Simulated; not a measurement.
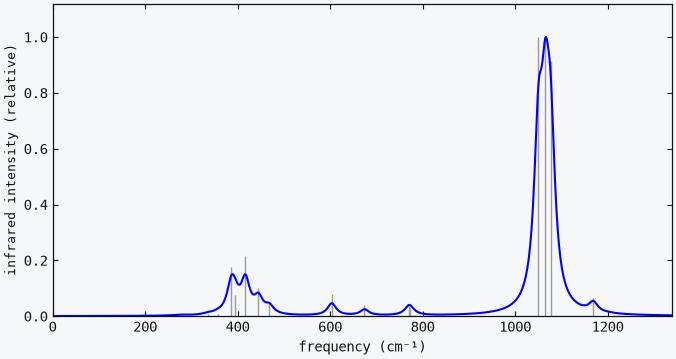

The picture above shows the infrared spectrum of the zone-centre phonons for SiO₂, space group Ima2 (No. 46). Lines are broadened by Lorentzians of 23 cm⁻¹ full width; the spectrum is scaled to its strongest line. These are zero-field (TO) frequencies; inactive modes don't show.

The given structure:
```xyz
12
Lattice="-4.9347 4.2896 2.5629 4.9347 -4.2896 2.5629 4.9347 4.2896 -2.5629" Properties=species:S:1:pos:R:3 pbc="T T T"
Si    0.9091    3.0005    2.5646
Si    4.0255    1.2891    0.0018
Si    4.0255    3.0005    2.5646
Si    0.9091    1.2891    0.0018
O     0.5756    1.8311    3.6381
O     0.0000    0.0000    0.3164
O     0.5756    2.4585    1.0753
O     4.3591    2.4585    1.0753
O     2.4673    0.8539    0.1202
O     2.4673    3.4357    2.6831
O     4.9347    0.0000    0.3164
O    -0.5756    6.1207    1.0753
```

How it was computed, with an electronic-structure code: perturbation theory at the zone centre of a relaxed insulator, optical modes (intensities summed over a level), dielectric tensors and Born charges, a negative frequency is imaginary, spin-unpolarised plane waves. Level: PBEsol.

periodic directions 3; potentials PAW; wave cutoff 420 eV; k mesh 4×4×4.

Q: Which are the strongest infrared lines?

A: The strongest infrared line is at 1050.2 cm⁻¹, followed by 1065.3 (99 % of it), 1076.9 (91 % of it) and 416.8 (22 % of it).

Note: empty bands loosely converged; reference bands not vouched for.

Run time: the PBEsol phonon run behind this took 36 s on one NVIDIA H100 GPU, with 2 threads of AMD EPYC 7R13 (Zen 3). The host was shared, and the program was a development build.
